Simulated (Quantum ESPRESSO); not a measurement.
## Electronic-structure run, with input and output: Tl (part 1 of 2)

- system: Tl (P6₃/mmc, 2 atoms in the cell)
- method: Kohn-Sham DFT of a periodic cell, PBEsol, GBRV 1.5 PBEsol, no spin polarisation (Quantum ESPRESSO 7.5)

The structure derives from an entry of the Crystallography Open Database.

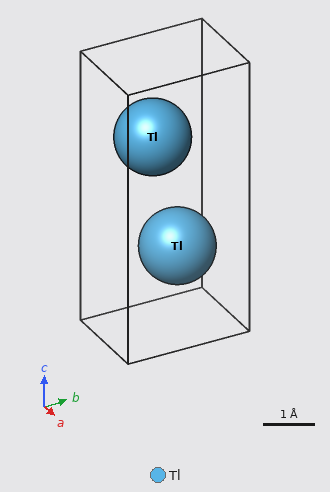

**Figure 1.** The structure (spheres-only view of the cell of the calculation, seen slightly off an axis). An atom can appear more than once, as a periodic image.

**Input**
```
&CONTROL
  calculation = 'scf'
  prefix = 'pwscf'
  outdir = './tmp'
  pseudo_dir = './pseudo'
  tprnfor = .true.
  tstress = .true.
  disk_io = 'low'
/
&SYSTEM
  ibrav = 0
  celldm(1) = 8
  nat = 2
  ntyp = 1
  ecutwfc = 45
  ecutrho = 360
  nbnd = 20
  occupations = 'smearing'
  smearing = 'fd'
  degauss = 0.00367493
/
&ELECTRONS
  conv_thr = 4d-10
  electron_maxstep = 120
  mixing_beta = 0.5
/
ATOMIC_SPECIES
Tl   204.3800 tl_pbesol_v1.2.uspp.F.UPF
CELL_PARAMETERS alat
  0.8163616858383   0.0000000000000   0.0000000000000
 -0.4081808429192   0.7069899586172   0.0000000000000
  0.0000000000000   0.0000000000000   1.3050921048197
ATOMIC_POSITIONS crystal
Tl     0.6666666667    0.3333333333    0.7500000000
Tl     0.3333333333    0.6666666667    0.2500000000
K_POINTS automatic
9 9 5 0 0 0
```

**File bands.in**
```
&CONTROL
  calculation = 'bands'
  prefix = 'pwscf'
  outdir = './tmp'
  pseudo_dir = './pseudo'
  disk_io = 'low'
  verbosity = 'high'
/
&SYSTEM
  ibrav = 0
  celldm(1) = 8
  nat = 2
  ntyp = 1
  ecutwfc = 45
  ecutrho = 360
  nbnd = 20
  occupations = 'smearing'
  smearing = 'fd'
  degauss = 0.00367493
/
&ELECTRONS
  conv_thr = 1d-08
  electron_maxstep = 120
  mixing_beta = 0.5
  diago_full_acc = .true.
  startingwfc = 'random'
/
ATOMIC_SPECIES
Tl   204.3800 tl_pbesol_v1.2.uspp.F.UPF
CELL_PARAMETERS alat
  0.8163616858383   0.0000000000000   0.0000000000000
 -0.4081808429192   0.7069899586172   0.0000000000000
  0.0000000000000   0.0000000000000   1.3050921048197
ATOMIC_POSITIONS crystal
Tl     0.6666666667    0.3333333333    0.7500000000
Tl     0.3333333333    0.6666666667    0.2500000000
K_POINTS crystal
60
 0.0000000000  0.0000000000  0.0000000000 1
 0.0714285714  0.0000000000  0.0000000000 1
 0.1428571429  0.0000000000  0.0000000000 1
 0.2142857143  0.0000000000  0.0000000000 1
 0.2857142857  0.0000000000  0.0000000000 1
 0.3571428571  0.0000000000  0.0000000000 1
 0.4285714286  0.0000000000  0.0000000000 1
 0.5000000000  0.0000000000  0.0000000000 1
 0.4583333333  0.0833333333  0.0000000000 1
 0.4166666667  0.1666666667  0.0000000000 1
 0.3750000000  0.2500000000  0.0000000000 1
 0.3333333333  0.3333333333  0.0000000000 1
 0.2962962963  0.2962962963  0.0000000000 1
 0.2592592593  0.2592592593  0.0000000000 1
 0.2222222222  0.2222222222  0.0000000000 1
 0.1851851852  0.1851851852  0.0000000000 1
 0.1481481481  0.1481481481  0.0000000000 1
 0.1111111111  0.1111111111  0.0000000000 1
 0.0740740741  0.0740740741  0.0000000000 1
 0.0370370370  0.0370370370  0.0000000000 1
 0.0000000000  0.0000000000  0.0000000000 1
 0.0000000000  0.0000000000  0.1250000000 1
 0.0000000000  0.0000000000  0.2500000000 1
 0.0000000000  0.0000000000  0.3750000000 1
 0.0000000000  0.0000000000  0.5000000000 1
 0.0625000000  0.0000000000  0.5000000000 1
 0.1250000000  0.0000000000  0.5000000000 1
 0.1875000000  0.0000000000  0.5000000000 1
 0.2500000000  0.0000000000  0.5000000000 1
 0.3125000000  0.0000000000  0.5000000000 1
 0.3750000000  0.0000000000  0.5000000000 1
 0.4375000000  0.0000000000  0.5000000000 1
 0.5000000000  0.0000000000  0.5000000000 1
 0.4666666667  0.0666666667  0.5000000000 1
 0.4333333333  0.1333333333  0.5000000000 1
 0.4000000000  0.2000000000  0.5000000000 1
 0.3666666667  0.2666666667  0.5000000000 1
 0.3333333333  0.3333333333  0.5000000000 1
 0.3030303030  0.3030303030  0.5000000000 1
 0.2727272727  0.2727272727  0.5000000000 1
 0.2424242424  0.2424242424  0.5000000000 1
 0.2121212121  0.2121212121  0.5000000000 1
 0.1818181818  0.1818181818  0.5000000000 1
 0.1515151515  0.1515151515  0.5000000000 1
 0.1212121212  0.1212121212  0.5000000000 1
 0.0909090909  0.0909090909  0.5000000000 1
 0.0606060606  0.0606060606  0.5000000000 1
 0.0303030303  0.0303030303  0.5000000000 1
 0.0000000000  0.0000000000  0.5000000000 1
 0.5000000000  0.0000000000  0.5000000000 1
 0.5000000000  0.0000000000  0.4000000000 1
 0.5000000000  0.0000000000  0.3000000000 1
 0.5000000000  0.0000000000  0.2000000000 1
 0.5000000000  0.0000000000  0.1000000000 1
 0.5000000000  0.0000000000  0.0000000000 1
 0.3333333333  0.3333333333  0.0000000000 1
 0.3333333333  0.3333333333  0.1250000000 1
 0.3333333333  0.3333333333  0.2500000000 1
 0.3333333333  0.3333333333  0.3750000000 1
 0.3333333333  0.3333333333  0.5000000000 1
```

Run on 2 threads of Intel Xeon (Granite Rapids), 192 GiB of memory available, shared host.

Launch command:
```bash
OMP_NUM_THREADS=1 mpirun -n 2 pw.x -nk 2 -in pw.in > pw.out
OMP_NUM_THREADS=1 mpirun -n 2 pw.x -nk 2 -in bands.in > bands.out
```

**The program's output**
```
This program is part of the open-source Quantum ESPRESSO suite
     for quantum simulation of materials; please cite
         "P. Giannozzi et al., J. Phys.:Condens. Matter 21 395502 (2009);
         "P. Giannozzi et al., J. Phys.:Condens. Matter 29 465901 (2017);
         "P. Giannozzi et al., J. Chem. Phys. 152 154105 (2020);
          URL
     in publications or presentations arising from this work. More details at

     Message from routine setup:
     using ibrav=0 with symmetry is DISCOURAGED, use correct ibrav instead

     K-points division:     npool     =       2
     Subspace diagonalization in iterative solution of the eigenvalue problem:
     a serial algorithm will be used

     G-vector sticks info
     --------------------
     sticks:   dense  smooth     PW     G-vecs:    dense   smooth      PW
     Sum        1057     517    163                44439    15681    2647

     Using Slab Decomposition

     bravais-lattice index     =            0
     lattice parameter (alat)  =       8.0000  a.u.
     unit-cell volume          =     385.6621 (a.u.)^3
     number of atoms/cell      =            2
     number of atomic types    =            1
     number of electrons       =        26.00
     number of Kohn-Sham states=           20
     kinetic-energy cutoff     =      45.0000  Ry
     charge density cutoff     =     360.0000  Ry
     scf convergence threshold =      4.0E-10
     mixing beta               =       0.5000
     number of iterations used =            8  plain     mixing
     Exchange-correlation= SLA  PW   PSX  PSC
                           (   1   4  10   8   0   0   0)

     celldm(1)=   8.000000  celldm(2)=   0.000000  celldm(3)=   0.000000
     celldm(4)=   0.000000  celldm(5)=   0.000000  celldm(6)=   0.000000

     crystal axes: (cart. coord. in units of alat)
               a(1) = (   0.816362   0.000000   0.000000 )
               a(2) = (  -0.408181   0.706990   0.000000 )
               a(3) = (   0.000000   0.000000   1.305092 )

     reciprocal axes: (cart. coord. in units 2 pi/alat)
               b(1) = (  1.224947  0.707224 -0.000000 )
               b(2) = (  0.000000  1.414447  0.000000 )
               b(3) = (  0.000000 -0.000000  0.766229 )

     PseudoPot. # 1 for Tl read from file:
     tl_pbesol_v1.2.uspp.F.UPF
     Pseudo is Ultrasoft + core correction, Zval = 13.0
     Generated by new atomic code, or converted to UPF format
     Using radial grid of  899 points,  6 beta functions with:
                l(1) =   0
                l(2) =   0
                l(3) =   1
                l(4) =   1
                l(5) =   2
                l(6) =   2
     Q(r) pseudized with  6 coefficients,  rinner =    1.100   1.100   1.100
                                                       1.100   1.100

     atomic species   valence    mass     pseudopotential
     Tl               13.00   204.38000     Tl( 1.00)

     24 Sym. Ops., with inversion, found (12 have fractional translation)

   Cartesian axes

     site n.     atom                  positions (alat units)
         1        Tl     tau(   1) = (   0.4081808   0.2356633   0.9788191  )
         2        Tl     tau(   2) = (  -0.0000000   0.4713266   0.3262730  )

     number of k points=    36  Fermi-Dirac smearing, width (Ry)=  0.0037
                       cart. coord. in units 2pi/alat
        k(    1) = (   0.0000000   0.0000000   0.0000000), wk =   0.0049383
        k(    2) = (   0.0000000   0.0000000   0.1532459), wk =   0.0098765
        k(    3) = (   0.0000000   0.0000000   0.3064918), wk =   0.0098765
        k(    4) = (   0.0000000   0.1571608   0.0000000), wk =   0.0296296
        k(    5) = (   0.0000000   0.1571608   0.1532459), wk =   0.0592593
        k(    6) = (   0.0000000   0.1571608   0.3064918), wk =   0.0592593
        k(    7) = (   0.0000000   0.3143216   0.0000000), wk =   0.0296296
        k(    8) = (   0.0000000   0.3143216   0.1532459), wk =   0.0592593
        k(    9) = (   0.0000000   0.3143216   0.3064918), wk =   0.0592593
        k(   10) = (   0.0000000   0.4714824   0.0000000), wk =   0.0296296
        k(   11) = (   0.0000000   0.4714824   0.1532459), wk =   0.0592593
        k(   12) = (   0.0000000   0.4714824   0.3064918), wk =   0.0592593
        k(   13) = (   0.0000000   0.6286432   0.0000000), wk =   0.0296296
        k(   14) = (   0.0000000   0.6286432   0.1532459), wk =   0.0592593
        k(   15) = (   0.0000000   0.6286432   0.3064918), wk =   0.0592593
        k(   16) = (   0.1361052   0.2357412   0.0000000), wk =   0.0296296
        k(   17) = (   0.1361052   0.2357412   0.1532459), wk =   0.0592593
        k(   18) = (   0.1361052   0.2357412   0.3064918), wk =   0.0592593
        k(   19) = (   0.1361052   0.3929020   0.0000000), wk =   0.0592593
        k(   20) = (   0.1361052   0.3929020   0.1532459), wk =   0.1185185
        k(   21) = (   0.1361052   0.3929020   0.3064918), wk =   0.1185185
        k(   22) = (   0.1361052   0.5500628   0.0000000), wk =   0.0592593
        k(   23) = (   0.1361052   0.5500628   0.1532459), wk =   0.1185185
        k(   24) = (   0.1361052   0.5500628   0.3064918), wk =   0.1185185
        k(   25) = (   0.1361052   0.7072236   0.0000000), wk =   0.0296296
        k(   26) = (   0.1361052   0.7072236   0.1532459), wk =   0.0592593
        k(   27) = (   0.1361052   0.7072236   0.3064918), wk =   0.0592593
        k(   28) = (   0.2722105   0.4714824   0.0000000), wk =   0.0296296
        k(   29) = (   0.2722105   0.4714824   0.1532459), wk =   0.0592593
        k(   30) = (   0.2722105   0.4714824   0.3064918), wk =   0.0592593
        k(   31) = (   0.2722105   0.6286432   0.0000000), wk =   0.0592593
        k(   32) = (   0.2722105   0.6286432   0.1532459), wk =   0.1185185
        k(   33) = (   0.2722105   0.6286432   0.3064918), wk =   0.1185185
        k(   34) = (   0.4083157   0.7072236   0.0000000), wk =   0.0098765
        k(   35) = (   0.4083157   0.7072236   0.1532459), wk =   0.0197531
        k(   36) = (   0.4083157   0.7072236   0.3064918), wk =   0.0197531

     Dense  grid:    44439 G-vectors     FFT dimensions: (  40,  40,  64)

     Smooth grid:    15681 G-vectors     FFT dimensions: (  27,  27,  48)

     Check: negative core charge=   -0.000002

     Initial potential from superposition of free atoms

     starting charge      25.9912, renormalised to      26.0000

     negative rho (up, down):  9.691E-02 0.000E+00
     Starting wfcs are   18 randomized atomic wfcs +    2 random wfcs

     Self-consistent Calculation

     iteration #  1     ecut=    45.00 Ry     beta= 0.50
     Davidson diagonalization with overlap
     ethr =  1.00E-02,  avg # of iterations =  6.9

     Threshold (ethr) on eigenvalues was too large:
     Diagonalizing with lowered threshold

     Davidson diagonalization with overlap
     ethr =  4.01E-05,  avg # of iterations =  7.2

     negative rho (up, down):  9.738E-02 0.000E+00

     total energy              =    -289.42101775 Ry
     estimated scf accuracy    <       0.01233574 Ry

     iteration #  2     ecut=    45.00 Ry     beta= 0.50
     Davidson diagonalization with overlap
     ethr =  4.74E-05,  avg # of iterations =  2.0

     negative rho (up, down):  9.817E-02 0.000E+00

     total energy              =    -289.42316075 Ry
     estimated scf accuracy    <       0.00046886 Ry

     iteration #  3     ecut=    45.00 Ry     beta= 0.50
     Davidson diagonalization with overlap
     ethr =  1.80E-06,  avg # of iterations =  4.0

     negative rho (up, down):  9.899E-02 0.000E+00

     total energy              =    -289.42325205 Ry
     estimated scf accuracy    <       0.00011579 Ry

     iteration #  4     ecut=    45.00 Ry     beta= 0.50
     Davidson diagonalization with overlap
     ethr =  4.45E-07,  avg # of iterations =  2.0

     negative rho (up, down):  9.886E-02 0.000E+00

     total energy              =    -289.42325594 Ry
     estimated scf accuracy    <       0.00003270 Ry

     iteration #  5     ecut=    45.00 Ry     beta= 0.50
     Davidson diagonalization with overlap
     ethr =  1.26E-07,  avg # of iterations =  2.0

     negative rho (up, down):  9.889E-02 0.000E+00

     total energy              =    -289.42326485 Ry
     estimated scf accuracy    <       0.00000036 Ry

     iteration #  6     ecut=    45.00 Ry     beta= 0.50
     Davidson diagonalization with overlap
     ethr =  1.40E-09,  avg # of iterations =  4.0

     negative rho (up, down):  9.890E-02 0.000E+00

     total energy              =    -289.42326497 Ry
     estimated scf accuracy    <       0.00000012 Ry

     iteration #  7     ecut=    45.00 Ry     beta= 0.50
     Davidson diagonalization with overlap
     ethr =  4.54E-10,  avg # of iterations =  2.1

     negative rho (up, down):  9.890E-02 0.000E+00

     total energy              =    -289.42326500 Ry
     estimated scf accuracy    <          9.2E-10 Ry

     iteration #  8     ecut=    45.00 Ry     beta= 0.50
     Davidson diagonalization with overlap
     ethr =  3.53E-12,  avg # of iterations =  6.7

     negative rho (up, down):  9.890E-02 0.000E+00

     total energy              =    -289.42326500 Ry
     estimated scf accuracy    <          2.9E-09 Ry

     iteration #  9     ecut=    45.00 Ry     beta= 0.50
     Davidson diagonalization with overlap
     ethr =  3.53E-12,  avg # of iterations =  2.6

     negative rho (up, down):  9.890E-02 0.000E+00

     End of self-consistent calculation

          k = 0.0000 0.0000 0.0000 (  1949 PWs)   bands (ev):
```

Run time: the PBEsol band structure behind this (2 atoms in its input) needed 24 s of wall time on 2 MPI ranks of Intel Xeon 6975P-C (Granite Rapids). The machine was shared, so the time is rough.
